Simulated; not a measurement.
# Two runs on SnO₂

System: SnO₂ (P4₂/mnm, 6 atoms in the cell).
Method of run 1: DFT PBE, scalar-relativistic, plane waves, PAW, no spin polarisation.

The structure derives from a Materials Project entry. Text and figures count atoms from 1; the logs count them from 0 in places.

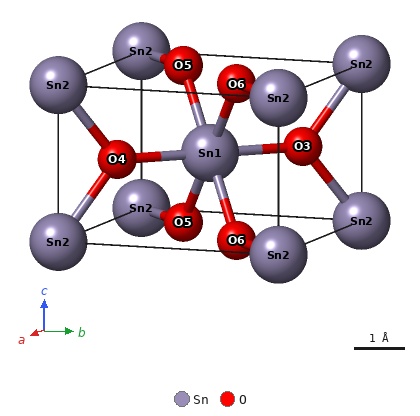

**Figure 1.** The starting structure (ball-and-stick view of the cell of the calculation, seen slightly off an axis; atoms are numbered from 1 in the order of the input).

### Input, run 1
```yaml
crystal:
  lattice:
    - [4.7181524701, 0.0, 0.0]
    - [0.0, 4.7181524701, 0.0]
    - [0.0, 0.0, 3.1821585747]
  atoms:
    - { symbol: Sn, position: [0.5, 0.5, 0.5] }
    - { symbol: Sn, position: [0.0, 0.0, 0.0] }
    - { symbol: O, position: [0.1938948927, 0.8061051073, 0.5] }
    - { symbol: O, position: [0.8061051073, 0.1938948927, 0.5] }
    - { symbol: O, position: [0.3061051073, 0.3061051073, 0.0] }
    - { symbol: O, position: [0.6938948927, 0.6938948927, 0.0] }
basis:
  ecutwfc: 420
kpoints:
  mp_grid: { grid: [6, 6, 8] }
hamiltonian:
  xc: pbe
scf:
  occupations: { method: gaussian, width: 0.02 }
output:
  forces: true
  stress: true
  eigenvalues: true
relax:
  adjacent_minimum: "off"
  f_tol: 0.008
  max_steps: 50
  cell: { stress_tol: 0.08, p_target: 12.0 }
```

Command:
```bash
dft run input.yaml --threads 1 --pin off --max-ram 2560MiB --backend cpu --events-out ev --progress --plain --runs-dir out
```

Hardware: 1 thread of Intel Xeon (Sapphire Rapids), 64 GiB of memory available, shared host.

### Output, shortened to warnings, some set-up lines, iterations and results (run 1)
```
Basis set: ecut = 420 eV, 1411 PW (Γ), exchange–correlation on 64×64×48 points (8 copies of the dense FFT grid, shifted against one another)
Symmetry: 16 space group operations
k-points: 50 of 288
Initial density: superposition of atomic densities (neutral atoms: chi_scale 0, normalization atom), corrected by the library's trained network
[...]
SCF iter   1: F=—  HF=-14317.793049 eV  |F-HF|=—  |Δ(HF+E_count)|=         —  Δρ=1.09e-3  dr2=2.55e-4  ethr=1.77e-3  ⟨swp⟩=6.3  Hψ=7093  notcnv=0
SCF iter   2: F=—  HF=-14317.794558 eV  |F-HF|=—  |Δ(HF+E_count)|=   1.51e-3  Δρ=5.90e-4  dr2=7.47e-5  ethr=4.91e-7  ⟨swp⟩=2.9  Hψ=3660  notcnv=0  defer=41
SCF iter   3: F=—  HF=-14317.794836 eV  |F-HF|=—  |Δ(HF+E_count)|=   2.79e-4  Δρ=1.84e-4  dr2=1.79e-5  ethr=1.44e-7  ⟨swp⟩=2.9  Hψ=2750  notcnv=0  defer=41
SCF iter   4: F=—  HF=-14317.794845 eV  |F-HF|=—  |Δ(HF+E_count)|=   8.48e-6  Δρ=4.73e-5  dr2=7.27e-7  ethr=3.43e-8  ⟨swp⟩=2.0  Hψ=2121  notcnv=0  defer=41
SCF iter   5: F=—  HF=-14317.794846 eV  |F-HF|=—  |Δ(HF+E_count)|=   1.04e-6  Δρ=1.75e-5  dr2=1.08e-7  ethr=1.40e-9  ⟨swp⟩=2.0  Hψ=2603  notcnv=0  defer=41
[... 23 lines ...]
SCF iter   3: F=—  HF=-14317.812218 eV  |F-HF|=—  |Δ(HF+E_count)|=   3.70e-6  Δρ=4.02e-6  dr2=4.96e-9  ethr=1.46e-10  ⟨swp⟩=2.0  Hψ=2356  notcnv=0
SCF iter   4: F=—  HF=-14317.812218 eV  |F-HF|=—  |Δ(HF+E_count)|=   1.21e-8  Δρ=7.90e-7  dr2=1.74e-10  ethr=9.54e-12  ⟨swp⟩=2.0  Hψ=2345  notcnv=0
SCF iter   5: F=-14317.812218 eV  HF=-14317.812218 eV  |F-HF|=2.18e-11  |Δ(HF+E_count)|=  4.33e-10  Δρ=1.93e-7  dr2=2.03e-11  ethr=1.00e-12  ⟨swp⟩=4.7  Hψ=5242  notcnv=0
SCF 5 converged in 5 iterations: F = -14317.812218 eV  dr2 = 2.03e-11
relax step   5: F+E_penalty+E_count = -14317.81221770 eV  Δ(F+E_penalty+E_count) = -1.149e-3 eV  max|allowed force component| = 9.429e-4 eV/Å  Δτ_max = 0.0000 Å  P = +12.045 …
basis re-selected at this cell: Δ(F+E_penalty+E_count) = -1.149e-3 eV, ΔP = +0.019 GPa vs the last step (what re-selecting the basis moved, of the pressure what is left beyond the Pulay correction that the steps carried, after the strain that the cell walked since its last selection, with what the …
SCF converged after 5 iterations
Free energy (F): -14317.812218 eV
Harris-Foulkes:  -14317.812218 eV  (|F-HF|=2.18e-11)
Internal energy: -14317.812218 eV  (E = F + TS)
E sigma→0 (E₀):  -14317.812218 eV
Fermi energy:    10.296860 eV
--- Per-component energies (eV) ---
  E_band       = -108.371644
  E_kinetic    = 1085.905696
  E_local      = -2832.610618  (includes V_loc(G=0)·N_el)
  E_nonlocal   = 135.001894
  E_hartree    = 1479.895992
  E_xc         = -1055.097042
  E_vxc        = -564.268547  (∫ρ·V_xc dr)
  E_paw        = -8930.624559  (= ΣΔE_a)
  E_vpaw       = -892.201927  (= ΣTr[D̂ρ^β])
  E_aug_tail   = 0.010023  (compensation charges beyond the density's cutoff)
  E_ewald      = -4200.293604
  E_smearing   = -0.000000  (= −TS)
  E_closure    = 0.000000  (closes the sum)
  Σ components = -14317.812218   (vs F -14317.812218, Δ=0.00e0)
--- Forces (eV/Å), atoms counted from 1 ---
  atom   1  Sn     0.00000000     0.00000000     0.00000000
  atom   2  Sn     0.00000000    -0.00000000     0.00000000
  atom   3  O      0.00094294    -0.00094294     0.00000000
  atom   4  O     -0.00094294     0.00094294     0.00000000
  atom   5  O     -0.00094294    -0.00094294     0.00000000
  atom   6  O      0.00094294     0.00094294     0.00000000
  max |Σ_I F_I| component: 0.00e0 eV/Å
--- Stress (GPa, compression-positive) ---
       12.028966      -0.000000       0.000000
       -0.000000      12.028966       0.000000
        0.000000       0.000000      12.077695
  P = ⅓ Tr σ = 12.0452 GPa (120.452 kbar)
--- Relaxed structure (4 steps of the walk, 4 accepted, 1 SCFs on fresh bases) ---
  F+E_penalty+E_count = -14317.81221770 eV   max|allowed force component| = 9.429e-4 eV/Å   (the final SCF, on the basis selected at the relaxed cell)
  cell:  # Å, volume = 71.0042 Å³
    - [4.708065302397551, 0.0, 0.0]
    - [-1.0980628732303632e-34, 4.708065302397551, 0.0]
    - [0.0, 0.0, 3.2033125470954986]
  atoms:
    - { symbol: Sn, position: [0.5, 0.5, 0.49999999999999994] }
[...]
```

For run 2 the input was changed thus:
```diff
-  ecutwfc: 420
+  ecutwfc: "58.8 Ry"
-  xc: pbe
+  xc: r2scan
```

Predict how the results change.

The total energies belong to different methods, so their difference says nothing on which is more stable or more accurate. The gap on the mesh goes from 1.30 to 2.36 eV. The volume per atom goes from 11.83 to 11.48 Å³. The functional changes from PBE to r2SCAN. The SCF takes 26 iterations over all geometry steps against 23. On the same kind of shared host run 2 took about 4.5 times as long.

### Output, shortened to warnings, some set-up lines, iterations and results (run 2)
```
Basis set: ecut = 800.0147556320471 eV, 3635 PW (Γ), exchange–correlation on 180×180×120 points (64 copies of the dense FFT grid, shifted against one another)
Symmetry: 16 space group operations
k-points: 50 of 288
Initial density: superposition of atomic densities (neutral atoms: chi_scale 0, normalization atom), corrected by the library's trained network
[...]
SCF iter   1: F=—  HF=-14352.312430 eV  |F-HF|=—  |Δ(HF+E_count)|=         —  Δρ=1.06e-2  dr2=5.47e-2  dr2_τ=2.83e-1  ethr=1.77e-3  ⟨swp⟩=6.5  Hψ=7155  notcnv=0
SCF iter   2: F=—  HF=-14352.422409 eV  |F-HF|=—  |Δ(HF+E_count)|=   1.10e-1  Δρ=6.36e-3  dr2=1.52e-2  dr2_τ=8.48e-4  ethr=1.05e-4  ⟨swp⟩=3.0  Hψ=3117  notcnv=0  defer=91
SCF iter   3: F=—  HF=-14352.421324 eV  |F-HF|=—  |Δ(HF+E_count)|=   1.09e-3  Δρ=7.05e-4  dr2=3.13e-4  dr2_τ=9.10e-5  ethr=2.92e-5  ⟨swp⟩=2.0  Hψ=1730  notcnv=0  defer=91
SCF iter   4: F=—  HF=-14352.421480 eV  |F-HF|=—  |Δ(HF+E_count)|=   1.57e-4  Δρ=3.10e-4  dr2=4.56e-5  dr2_τ=5.47e-6  ethr=6.02e-7  ⟨swp⟩=2.5  Hψ=2787  notcnv=0  defer=91
SCF iter   5: F=—  HF=-14352.421487 eV  |F-HF|=—  |Δ(HF+E_count)|=   6.19e-6  Δρ=1.27e-4  dr2=1.29e-5  dr2_τ=8.55e-7  ethr=8.76e-8  ⟨swp⟩=2.0  Hψ=2288  notcnv=0  defer=91
[... 26 lines ...]
SCF iter   3: F=—  HF=-14352.319242 eV  |F-HF|=—  |Δ(HF+E_count)|=   1.52e-7  Δρ=8.37e-6  dr2=3.01e-8  dr2_τ=6.90e-9  ethr=3.14e-10  ⟨swp⟩=2.6  Hψ=2951  notcnv=0
SCF iter   4: F=—  HF=-14352.319242 eV  |F-HF|=—  |Δ(HF+E_count)|=   6.84e-9  Δρ=1.52e-6  dr2=1.01e-9  dr2_τ=2.46e-10  ethr=5.79e-11  ⟨swp⟩=2.1  Hψ=2263  notcnv=0
SCF iter   5: F=-14352.319242 eV  HF=-14352.319242 eV  |F-HF|=5.46e-11  |Δ(HF+E_count)|=  6.37e-10  Δρ=4.14e-7  dr2=8.62e-11  dr2_τ=1.36e-11  ethr=1.00e-12  ⟨swp⟩=5.0  …
SCF 5 converged in 5 iterations: F = -14352.319242 eV  dr2 = 8.62e-11
relax step   5: F+E_penalty+E_count = -14352.31924195 eV  Δ(F+E_penalty+E_count) = +4.415e-4 eV  max|allowed force component| = 4.101e-3 eV/Å  Δτ_max = 0.0000 Å  P = +11.946 …
basis re-selected at this cell: Δ(F+E_penalty+E_count) = +4.415e-4 eV, ΔP = +0.001 GPa vs the last step (what re-selecting the basis moved, of the pressure what is left beyond the Pulay correction that the steps carried, after the strain that the cell walked since its last selection, with what the …
SCF converged after 5 iterations
Free energy (F): -14352.319242 eV
Harris-Foulkes:  -14352.319242 eV  (|F-HF|=5.46e-11)
Internal energy: -14352.319242 eV  (E = F + TS)
E sigma→0 (E₀):  -14352.319242 eV
Fermi energy:    10.845513 eV
--- Per-component energies (eV) ---
  E_band       = -124.408487
  E_kinetic    = 1093.760261
  E_local      = -2775.802959  (includes V_loc(G=0)·N_el)
  E_nonlocal   = 132.075052
  E_hartree    = 1465.833339
  E_xc         = -1037.885874
  E_vxc        = -625.385626  (∫ρ·V_xc dr)
  E_paw        = -8988.111225  (= ΣΔE_a)
  E_vpaw       = -919.985182  (= ΣTr[D̂ρ^β])
  E_aug_tail   = 0.000664  (compensation charges beyond the density's cutoff)
  E_vtau       = 39.262397  (kinetic-family band-sum trace: ∫τ·v_τ [+ j·A + Jᵃ·Aᵃ] dr)
  E_ewald      = -4243.531376
  E_core_change = 1.342876  (= ΣΔE_core)
  E_smearing   = -0.000000  (= −TS)
  E_closure    = 0.000000  (closes the sum)
  Σ components = -14352.319242   (vs F -14352.319242, Δ=0.00e0)
--- Forces (eV/Å), atoms counted from 1 ---
  atom   1  Sn     0.00000000     0.00000000     0.00000000
  atom   2  Sn    -0.00000000     0.00000000     0.00000000
  atom   3  O      0.00410129    -0.00410129     0.00000000
  atom   4  O     -0.00410129     0.00410129     0.00000000
  atom   5  O     -0.00410129    -0.00410129     0.00000000
  atom   6  O      0.00410129     0.00410129     0.00000000
  max |Σ_I F_I| component: 3.47e-18 eV/Å
--- Stress (GPa, compression-positive) ---
       11.936339       0.000000       0.000000
        0.000000      11.936339       0.000000
        0.000000       0.000000      11.966657
  P = ⅓ Tr σ = 11.9464 GPa (119.464 kbar)
--- Relaxed structure (4 steps of the walk, 4 accepted, 1 SCFs on fresh bases) ---
  F+E_penalty+E_count = -14352.31924195 eV   max|allowed force component| = 4.101e-3 eV/Å   (the final SCF, on the basis selected at the relaxed cell)
  cell:  # Å, volume = 68.8658 Å³
    - [4.661387944462946, -9.333534422458087e-34, 0.0]
    - [3.8432200563062714e-34, 4.661387944462946, 0.0]
[...]
```

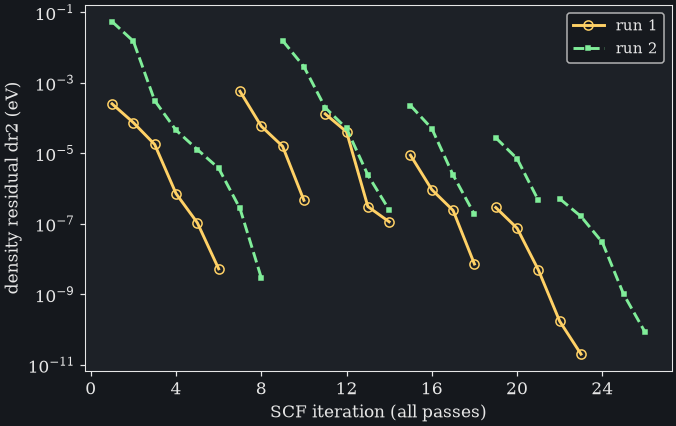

**Figure 2.** Convergence of the two runs: density residual dr2 against the SCF iteration. A break in a curve parts two SCF passes. Run 1 takes 23 iterations in all, and run 2 takes 26.

### The two runs side by side

| quantity | run 1 | run 2 |
| --- | --- | --- |
| outcome | converged | converged |
| free energy per atom (eV) | −2386.3020 | −2392.0532 |
| gap on the mesh (eV) | 1.30 | 2.36 |
| pressure (GPa) | 12.05 | 11.95 |
| volume per atom (Å³) | 11.83 | 11.48 |
| largest force (eV/Å) | 0.001 | 0.006 |
| SCF iterations | 23 | 26 |
| irreducible k-points | 50 | 50 |
| wall time (shared host) | 19 s | 88 s |

For both runs: The cell was relaxed to the target pressure of the input; what is minimised is then the enthalpy E + pV.
